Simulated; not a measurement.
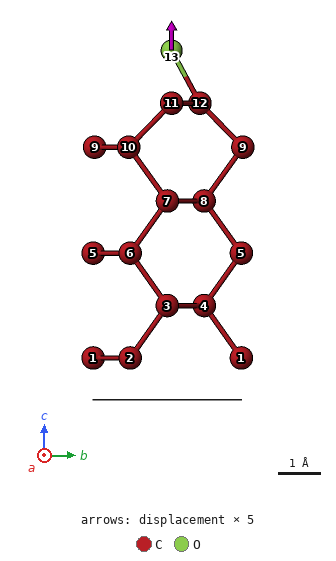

This is a constrained relaxation of a slab of composition C$_{12}$O (cut from the Fd-3m phase). The starting structure is drawn; purple arrows show the displacements, 5 times their true length.

A ball-and-stick model of the 2 × 1 repeat of the cell, outlined in the plane, without the vacuum, seen along the a axis.

Case: O over the place (2/4, 0/4) of the surface cell, its height relaxed. The slab is the (1 1 0) face of C with O on it. 12 atoms are held fixed.

These are results of DFT PBEsol, scalar-relativistic, plane waves, PAW, not measurements. Set-up: plane-wave cutoff 420 eV; k-point mesh 11 × 8 × 1; occupations gaussian; smearing width 0.05 eV; collinear spin; dipole correction; atoms relaxed in a fixed cell; force threshold 0.02 eV/Å; at most 25 steps.

**Atoms of which element are displaced furthest, and by how much?**

Oxygen: up to 0.14 Å, against 0.00 Å for carbon.

**What happened in the run?**

Over 3 accepted moves (4 points after the start) the energy falls by 0.311 eV per cell of the calculation. Largest force component left free by the constraints: 4.7 eV/Å at the start, 0.011 eV/Å at the end. 1 step only repeated the SCF at the same geometry. O13 moves most: 0.14 Å along the normal (+c). C stays in place. The cell stays as it was. Near-neighbour distances that change, for instance: C12–O13 1.431 → 1.560 Å. Bond angles that change, for instance: C9–C12–O13 164.0° → 161.5°. The program noted that the starting moments weren't kept. Cost: 5 min on 2 threads of Arm Neoverse V2, with other jobs on the host, peak memory 0.72 GiB.

Limits of the set-up: the periodic images lie only 2.5 Å apart, so the values are limited by the cell's size.
